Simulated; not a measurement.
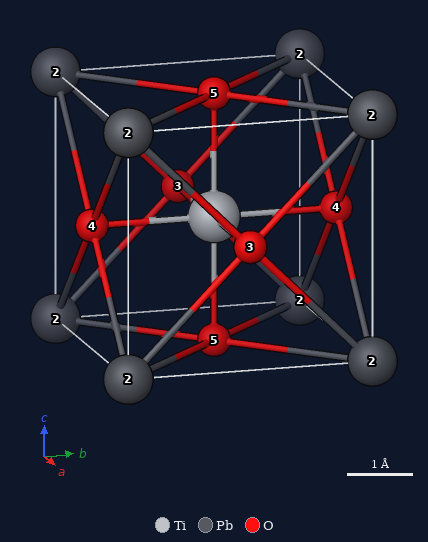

**Figure 1.** The structure (ball-and-stick view of the cell of the calculation, seen slightly off an axis; atoms are numbered from 1 in the order of the input).

TiPbO3: elastic-constant calculation (part 1 of 2)

TiPbO3 (Pm-3m, 5 atoms in the cell), computed with DFT, PBEsol, all-electron datasets made for the crystal, no spin polarisation.

The structure derives from an entry of the Crystallography Open Database. Figures and captions count atoms from 1; the log counts them from 0 in places.

### Input
```yaml
crystal:
  lattice:
    - [3.91932643371, 0.0, 0.0]
    - [0.0, 3.91932643371, 0.0]
    - [0.0, 0.0, 3.91932643371]
  atoms:
    - { symbol: Ti, position: [0.5, 0.5, 0.5] }
    - { symbol: Pb, position: [0.0, 0.0, 0.0] }
    - { symbol: O, position: [0.0, 0.5, 0.5] }
    - { symbol: O, position: [0.5, 0.0, 0.5] }
    - { symbol: O, position: [0.5, 0.5, 0.0] }
kpoints:
  mp_grid: { grid: [6, 6, 6] }
scf:
  occupations: { method: tetrahedron }
hamiltonian:
  xc: pbesol
  pseudopotentials: { kind: all_electron, datasets: crystal }
elastic:
  mode: relaxed_ion
  stencil: two_point
  amplitude: 0.005
```

Launch command:
```bash
dft run input.yaml --threads 2 --pin off --max-ram 6144MiB --backend cpu --events-out ev --progress --plain --runs-dir out
```

### What the program printed
```
Warning: output.forces, output.stress, relax.cell or npt_langevin: where a Kohn–Sham band that disperses or a degenerate level is filled in part under the method tetrahedron, the forces or the stress that this run publishes need not agree with its energy (scf.occupations.method in the input reference, under Limitations); prefer a smearing scheme for the forces or the stress
hamiltonian.pseudopotentials.datasets: crystal makes datasets for this crystal and solves the spheres of its atoms anew in each pass: cutoff 480.0 eV, the density's 1920.0 eV; recipe 1b0b3f3743e9.33, for an error of 0.50 meV an atom under PBE, 2.5 meV for the cell; an energy difference from a run of another recipe may be off by several times the error for the cell, under r2SCAN by more, where some 0.1 meV an atom stays at smaller errors; O in spheres of 0.884 Å, 6 of its electrons in bands; Ti in spheres of 1.016 Å, 12 of its electrons in bands; Pb in spheres of 1.376 Å, 14 of its electrons in bands
Engine: dft, aarch64-unknown-linux-gnu
Pseudopotentials: kind: all_electron
Pseudopotential: Ti, paw, valence charge 12, recommended cutoff 480 eV (normal), crystal/all_electron/pbesol/scalar/gaussian/Ti, Koelling and Harmon's equation, gaussian nucleus
Pseudopotential: Pb, paw, valence charge 14, recommended cutoff 480 eV (normal), crystal/all_electron/pbesol/scalar/gaussian/Pb, Koelling and Harmon's equation, gaussian nucleus
Pseudopotential: O, paw, valence charge 6, recommended cutoff 480 eV (normal), crystal/all_electron/pbesol/scalar/gaussian/O, Koelling and Harmon's equation, gaussian nucleus
Functional definition: PBEsol
  exchange = pbesol_x
  correlation = pbesol_c
davidson cushion auto → on  (no smearing: the cushion is to keep the highest requested band from converging to the state above it; pin scf.eigensolver.cushion to override)
Crystal: 5 atoms, lattice volume = 60.205 Å³
Basis set: ecut = 480 eV, 1419 PW (Γ), exchange–correlation on 60×60×60 points (8 copies of the dense FFT grid, shifted against one another)
Bands: 27, of which v1, the nominal top of the filled ones, is band 22 counted from 1 (21 counted from 0)
Symmetry: 48 space group operations
Space group: Pm-3m (ITA 221), of the structure as read, at distance tolerance 3.9e-5 Å
k-points: 20 of 216
Non-local potential: Ti, projectors of the file, l = 0: 2, l = 1: 2, l = 2: 2
Non-local potential: Pb, projectors of the file, l = 0: 1, l = 1: 1, l = 2: 2
Non-local potential: O, projectors of the file, l = 0: 1, l = 1: 2
PAW form: soft (Blöchl's): semilocal exchange-correlation on the pseudo side does not see the compensation charge
PAW one-centre angular grid: Ti, 590 points (default); XC on its mesh's 1851 points in the sphere
PAW one-centre angular grid: Pb, 590 points (default); XC on its mesh's 1809 points in the sphere
PAW one-centre angular grid: O, 110 points (default); XC on its mesh's 1903 points in the sphere
Initial density: superposition of atomic densities (neutral atoms: chi_scale 0, normalization atom)
Initial wavefunctions: pseudopotential atomic-orbital guess
Functional: x = pbesol(κ = 0.804, μ = 0.12345679012345678), c = pbesol(β = 0.046)
iter 1 solved again at ethr=5.66e-2 eV; its pass at ethr=1.00e-1 eV (dr2=2.49e1 eV) is discarded
SCF iter   1: F=—  HF=-597258.480955 eV  |F-HF|=—  |Δ(HF+E_count)|=         —  Δρ=2.03e-1  dr2=2.52e1  ethr=5.66e-2  ⟨swp⟩=2.0  Hψ=2770  notcnv=0
preconditioner: auto → Resta (q_TF=auto, 2.589 Å⁻¹)  ε∞=4.3  [insulator: Δε(μ)=3.803 eV  Ē_g=16.985 eV  n_scr=18 (ndim 8)  ℏωp=31.0 eV  f_vac=0.000  ε∞_Penn≈4.3]
SCF iter   2: F=—  HF=-597253.062104 eV  |F-HF|=—  |Δ(HF+E_count)|=    5.42e0  Δρ=9.18e-2  dr2=3.84e0  ethr=5.66e-2  ⟨swp⟩=3.0  Hψ=1409  notcnv=0
SCF iter   3: F=—  HF=-597252.505248 eV  |F-HF|=—  |Δ(HF+E_count)|=   5.57e-1  Δρ=3.29e-2  dr2=7.31e-1  ethr=8.74e-3  ⟨swp⟩=3.0  Hψ=1279  notcnv=0
SCF iter   4: F=—  HF=-597252.316727 eV  |F-HF|=—  |Δ(HF+E_count)|=   1.89e-1  Δρ=2.22e-2  dr2=3.45e-1  ethr=1.66e-3  ⟨swp⟩=3.0  Hψ=1319  notcnv=0
SCF iter   5: F=—  HF=-597252.260095 eV  |F-HF|=—  |Δ(HF+E_count)|=   5.66e-2  Δρ=7.28e-3  dr2=4.01e-2  ethr=7.84e-4  ⟨swp⟩=3.0  Hψ=1411  notcnv=0
SCF iter   6: F=—  HF=-597252.255899 eV  |F-HF|=—  |Δ(HF+E_count)|=   4.20e-3  Δρ=4.45e-3  dr2=1.24e-2  ethr=9.11e-5  ⟨swp⟩=3.0  Hψ=1428  notcnv=0
SCF iter   7: F=—  HF=-597252.256052 eV  |F-HF|=—  |Δ(HF+E_count)|=   1.53e-4  Δρ=2.24e-3  dr2=3.63e-3  ethr=2.83e-5  ⟨swp⟩=2.9  Hψ=1231  notcnv=0
SCF iter   8: F=—  HF=-597252.255508 eV  |F-HF|=—  |Δ(HF+E_count)|=   5.43e-4  Δρ=9.81e-4  dr2=7.71e-4  ethr=8.25e-6  ⟨swp⟩=3.1  Hψ=1267  notcnv=0  defer=1
iter 9 solved again at ethr=1.20e-7 eV; its pass at ethr=1.75e-6 eV (dr2=5.28e-5 eV) is discarded
SCF iter   9: F=—  HF=-597252.255361 eV  |F-HF|=—  |Δ(HF+E_count)|=   1.48e-4  Δρ=2.71e-4  dr2=5.23e-5  ethr=1.20e-7  ⟨swp⟩=3.5  Hψ=2723  notcnv=0  defer=3
SCF iter  10: F=—  HF=-597252.255399 eV  |F-HF|=—  |Δ(HF+E_count)|=   3.82e-5  Δρ=5.99e-5  dr2=2.57e-6  ethr=1.19e-7  ⟨swp⟩=3.5  Hψ=1296  notcnv=0  defer=2
SCF iter  11: F=—  HF=-597252.255400 eV  |F-HF|=—  |Δ(HF+E_count)|=   7.70e-7  Δρ=8.71e-6  dr2=1.30e-8  ethr=5.85e-9  ⟨swp⟩=3.9  Hψ=1496  notcnv=0  defer=2
SCF iter  12: F=—  HF=-597252.255400 eV  |F-HF|=—  |Δ(HF+E_count)|=   8.27e-9  Δρ=1.42e-6  dr2=3.59e-10  ethr=2.96e-11  ⟨swp⟩=4.8  Hψ=1719  notcnv=0  defer=3
SCF iter  13: F=—  HF=-597252.255400 eV  |F-HF|=—  |Δ(HF+E_count)|=   4.66e-9  Δρ=5.41e-7  dr2=5.16e-11  ethr=1.00e-12  ⟨swp⟩=5.5  Hψ=1796  notcnv=0
SCF iter  14: F=—  HF=-597252.255400 eV  |F-HF|=—  |Δ(HF+E_count)|=  1.16e-10  Δρ=1.23e-7  dr2=4.88e-12  ethr=1.00e-12  ⟨swp⟩=5.7  Hψ=1400  notcnv=0
SCF iter  15: F=—  HF=-597252.255400 eV  |F-HF|=—  |Δ(HF+E_count)|=    0.00e0  Δρ=4.37e-8  dr2=1.01e-12  ethr=1.00e-12  ⟨swp⟩=5.5  Hψ=1376  notcnv=0
SCF iter  16: F=—  HF=-597252.255400 eV  |F-HF|=—  |Δ(HF+E_count)|=  1.16e-10  Δρ=1.71e-8  dr2=1.66e-13  ethr=1.00e-12  ⟨swp⟩=5.2  Hψ=1351  notcnv=0
SCF iter  17: F=-597252.255400 eV  HF=-597252.255400 eV  |F-HF|=2.33e-10  |Δ(HF+E_count)|=  6.98e-10  Δρ=3.63e-9  dr2=8.74e-15  ethr=1.00e-12  ⟨swp⟩=4.7  Hψ=1328  notcnv=0
SCF 1 converged in 17 iterations: F = -597252.255407 eV  dr2 = 8.74e-15
  Residual-converged pass: ⟨swp⟩=3.5  Hψ=1391  notcnv=0  max |occ|·‖R‖ = 9.9e-9 eV (tolerance 1.0e-8 eV)  dr2=8.83e-15  dr2_onsite=1.74e-14  max |Δocc| = 0.0e0
  greatest PAW one-centre occupation: 0.981 electrons in one spin orbital (limit 2), on the Ti atom at site 0 (counted from 0), in its partial waves of l = 0
Crystal: 5 atoms, lattice volume = 59.904 Å³
Basis set: ecut = 480 eV, 1369 PW (Γ), exchange–correlation on 60×60×60 points (8 copies of the dense FFT grid, shifted against one another)
Symmetry: 16 space group operations
k-points: 40 of 216
Initial density: handed on by an earlier stage of this run
Initial wavefunctions: those handed on with the density
iter 1 solved again at ethr=1.67e-6 eV; its pass at ethr=1.00e-1 eV (dr2=7.35e-4 eV) is discarded
SCF iter   1: F=—  HF=-597252.254045 eV  |F-HF|=—  |Δ(HF+E_count)|=         —  Δρ=1.46e-3  dr2=1.00e-3  ethr=1.67e-6  ⟨swp⟩=4.6  Hψ=8098  notcnv=0  defer=1
preconditioner: auto → Resta (q_TF=auto, 2.592 Å⁻¹)  ε∞=6.2  [insulator: Δε(μ)=1.541 eV  Ē_g=12.606 eV  n_scr=18 (ndim 8)  ℏωp=28.8 eV  f_vac=0.000  ε∞_Penn≈6.2]
SCF iter   2: F=—  HF=-597252.253864 eV  |F-HF|=—  |Δ(HF+E_count)|=   1.81e-4  Δρ=6.34e-4  dr2=2.01e-4  ethr=1.67e-6  ⟨swp⟩=3.0  Hψ=2802  notcnv=0
SCF iter   3: F=—  HF=-597252.253830 eV  |F-HF|=—  |Δ(HF+E_count)|=   3.32e-5  Δρ=2.63e-4  dr2=3.46e-5  ethr=4.57e-7  ⟨swp⟩=3.0  Hψ=2567  notcnv=0
SCF iter   4: F=—  HF=-597252.253876 eV  |F-HF|=—  |Δ(HF+E_count)|=   4.56e-5  Δρ=1.14e-4  dr2=7.77e-6  ethr=7.87e-8  ⟨swp⟩=3.1  Hψ=2493  notcnv=0  defer=2
SCF iter   5: F=—  HF=-597252.253876 eV  |F-HF|=—  |Δ(HF+E_count)|=   1.28e-7  Δρ=4.46e-5  dr2=1.06e-6  ethr=1.77e-8  ⟨swp⟩=3.3  Hψ=2665  notcnv=0  defer=1
iter 6 solved again at ethr=2.03e-10 eV; its pass at ethr=2.41e-9 eV (dr2=8.93e-8 eV) is discarded
SCF iter   6: F=—  HF=-597252.253876 eV  |F-HF|=—  |Δ(HF+E_count)|=   3.19e-8  Δρ=1.50e-5  dr2=8.93e-8  ethr=2.03e-10  ⟨swp⟩=4.1  Hψ=5727  notcnv=0  defer=6
SCF iter   7: F=—  HF=-597252.253876 eV  |F-HF|=—  |Δ(HF+E_count)|=   1.71e-8  Δρ=8.16e-6  dr2=3.39e-8  ethr=2.03e-10  ⟨swp⟩=3.9  Hψ=2695  notcnv=0  defer=1
SCF iter   8: F=—  HF=-597252.253876 eV  |F-HF|=—  |Δ(HF+E_count)|=   4.19e-9  Δρ=1.52e-6  dr2=1.43e-9  ethr=7.70e-11  ⟨swp⟩=4.0  Hψ=2756  notcnv=0  defer=2
SCF iter   9: F=—  HF=-597252.253876 eV  |F-HF|=—  |Δ(HF+E_count)|=   3.26e-9  Δρ=5.76e-7  dr2=1.41e-10  ethr=3.24e-12  ⟨swp⟩=4.3  Hψ=3379  notcnv=0  defer=7
SCF iter  10: F=—  HF=-597252.253876 eV  |F-HF|=—  |Δ(HF+E_count)|=  3.49e-10  Δρ=1.89e-7  dr2=2.16e-11  ethr=1.00e-12  ⟨swp⟩=5.0  Hψ=2679  notcnv=0
SCF iter  11: F=—  HF=-597252.253876 eV  |F-HF|=—  |Δ(HF+E_count)|=  2.33e-10  Δρ=6.95e-8  dr2=4.21e-12  ethr=1.00e-12  ⟨swp⟩=4.8  Hψ=2619  notcnv=0
SCF iter  12: F=—  HF=-597252.253876 eV  |F-HF|=—  |Δ(HF+E_count)|=  3.49e-10  Δρ=2.02e-8  dr2=3.29e-13  ethr=1.00e-12  ⟨swp⟩=4.5  Hψ=2585  notcnv=0
SCF iter  13: F=—  HF=-597252.253876 eV  |F-HF|=—  |Δ(HF+E_count)|=    0.00e0  Δρ=2.10e-8  dr2=2.46e-13  ethr=1.00e-12  ⟨swp⟩=4.4  Hψ=2565  notcnv=0
SCF iter  14: F=-597252.253876 eV  HF=-597252.253876 eV  |F-HF|=0.00e0  |Δ(HF+E_count)|=  2.33e-10  Δρ=4.25e-9  dr2=7.42e-15  ethr=1.00e-12  ⟨swp⟩=4.3  Hψ=2541  notcnv=0
SCF 2 converged in 14 iterations: F = -597252.253883 eV  dr2 = 7.42e-15
  Residual-converged pass: ⟨swp⟩=3.3  Hψ=2950  notcnv=0  max |occ|·‖R‖ = 1.0e-8 eV (tolerance 1.0e-8 eV)  dr2=7.74e-15  dr2_onsite=7.00e-15  max |Δocc| = 0.0e0
Crystal: 5 atoms, lattice volume = 60.506 Å³
iter 1 solved again at ethr=4.38e-10 eV; its pass at ethr=1.00e-1 eV (dr2=1.93e-7 eV) is discarded
SCF iter   1: F=—  HF=-597252.253895 eV  |F-HF|=—  |Δ(HF+E_count)|=         —  Δρ=3.59e-5  dr2=5.05e-7  ethr=4.38e-10  ⟨swp⟩=7.0  Hψ=8046  notcnv=0  defer=66  reapply=1
preconditioner: auto → Resta (q_TF=auto, 2.587 Å⁻¹)  ε∞=6.2  [insulator: Δε(μ)=1.560 eV  Ē_g=12.543 eV  n_scr=18 (ndim 8)  ℏωp=28.6 eV  f_vac=0.000  ε∞_Penn≈6.2]
SCF iter   2: F=—  HF=-597252.253940 eV  |F-HF|=—  |Δ(HF+E_count)|=   4.56e-5  Δρ=1.41e-5  dr2=6.60e-8  ethr=4.38e-10  ⟨swp⟩=4.7  Hψ=3553  notcnv=0  defer=56
SCF iter   3: F=—  HF=-597252.253940 eV  |F-HF|=—  |Δ(HF+E_count)|=   1.40e-8  Δρ=6.00e-6  dr2=9.95e-9  ethr=1.50e-10  ⟨swp⟩=4.8  Hψ=2888  notcnv=0  defer=5
SCF iter   4: F=—  HF=-597252.253940 eV  |F-HF|=—  |Δ(HF+E_count)|=   6.98e-9  Δρ=2.06e-6  dr2=1.83e-9  ethr=2.26e-11  ⟨swp⟩=5.0  Hψ=3023  notcnv=0  defer=6
SCF iter   5: F=—  HF=-597252.253941 eV  |F-HF|=—  |Δ(HF+E_count)|=   3.91e-7  Δρ=4.66e-6  dr2=1.20e-9  ethr=4.16e-12  ⟨swp⟩=5.0  Hψ=3681  notcnv=0  defer=9
SCF iter   6: F=—  HF=-597252.253941 eV  |F-HF|=—  |Δ(HF+E_count)|=   3.61e-9  Δρ=2.15e-6  dr2=1.80e-10  ethr=2.72e-12  ⟨swp⟩=4.1  Hψ=2639  notcnv=0  defer=68
SCF iter   7: F=—  HF=-597252.253941 eV  |F-HF|=—  |Δ(HF+E_count)|=  6.98e-10  Δρ=2.27e-7  dr2=2.83e-11  ethr=1.00e-12  ⟨swp⟩=5.6  Hψ=2757  notcnv=0
SCF iter   8: F=—  HF=-597252.253941 eV  |F-HF|=—  |Δ(HF+E_count)|=  3.49e-10  Δρ=8.75e-8  dr2=1.68e-12  ethr=1.00e-12  ⟨swp⟩=5.2  Hψ=2699  notcnv=0
SCF iter   9: F=—  HF=-597252.253941 eV  |F-HF|=—  |Δ(HF+E_count)|=  2.33e-10  Δρ=2.73e-8  dr2=1.92e-13  ethr=1.00e-12  ⟨swp⟩=5.2  Hψ=2674  notcnv=0
SCF iter  10: F=—  HF=-597252.253941 eV  |F-HF|=—  |Δ(HF+E_count)|=    0.00e0  Δρ=8.44e-9  dr2=2.45e-14  ethr=1.00e-12  ⟨swp⟩=4.9  Hψ=2641  notcnv=0
SCF iter  11: F=-597252.253941 eV  HF=-597252.253941 eV  |F-HF|=1.16e-10  |Δ(HF+E_count)|=  2.33e-10  Δρ=3.29e-8  dr2=3.78e-14  ethr=1.00e-12  ⟨swp⟩=4.8  Hψ=2612  notcnv=0
SCF 3 converged in 11 iterations: F = -597252.253948 eV  dr2 = 3.78e-14
  Residual-converged pass: ⟨swp⟩=3.0  Hψ=2944  notcnv=0  max |occ|·‖R‖ = 9.2e-9 eV (tolerance 1.0e-8 eV)  dr2=3.84e-14  dr2_onsite=2.07e-14  max |Δocc| = 0.0e0
Basis set: ecut = 480 eV, 1395 PW (Γ), exchange–correlation on 60×60×60 points (8 copies of the dense FFT grid, shifted against one another)
Symmetry: 8 space group operations
k-points: 52 of 216
iter 1 solved again at ethr=6.54e-8 eV; its pass at ethr=1.00e-1 eV (dr2=2.88e-5 eV) is discarded
```

Timing: the run behind this (5 atoms in its input) took 66 s (wall time) on 2 threads of Arm Neoverse V1, with a peak memory of 0.81 GiB. The host was shared with other jobs. The program was a development build.
